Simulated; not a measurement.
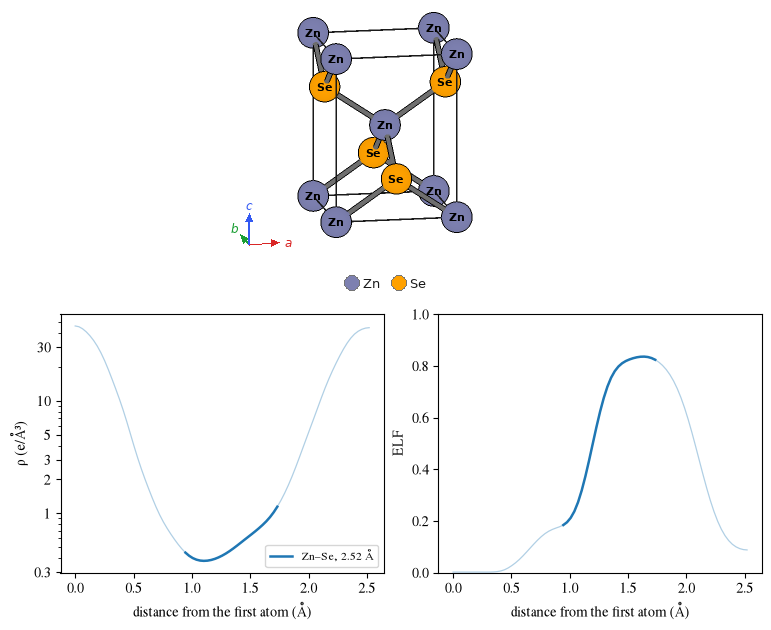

The picture shows: ZnSe. Valence pseudo-density and ELF along straight lines between neighbouring atoms. Thin, pale parts lie inside the atomic spheres. The structure is drawn too.

Space group I-4m2; changed on purpose from its base cell (strain +0.040 along x and y, +0.000 along z, atoms carried along); computed pressure about −4 GPa in this cell.

Computed with DFT r2SCAN, scalar-relativistic, plane waves, PAW.

The density is the valence pseudo-density of a PAW calculation; it isn't the true density close to the nuclei.

```
Zn Se
1.0
     2.94626   -2.94626    0.00000
     2.94626    2.94626    0.00000
     0.00000    0.00000    5.66589
Zn Se
2 2
Direct
  0.00000 0.00000 0.00000
  0.50000 0.50000 0.50000
  0.50000 0.00000 0.25000
  0.00000 0.50000 0.75000
```

Question: What can be read from the curves?

Answer: Zn–Se (2.52 Å): ρ is about 0.42 e/Å³ halfway, with its minimum of 0.38 e/Å³ about 1.1 Å from Zn; the ELF is about 0.60 at the midpoint.

Cost: the r2SCAN single point behind this (2 atoms in its input) took 4 s on 2 threads of Intel Xeon 6975P-C (Granite Rapids), with a peak memory of 0.58 GiB. The host was shared with other jobs. The program was a development build.
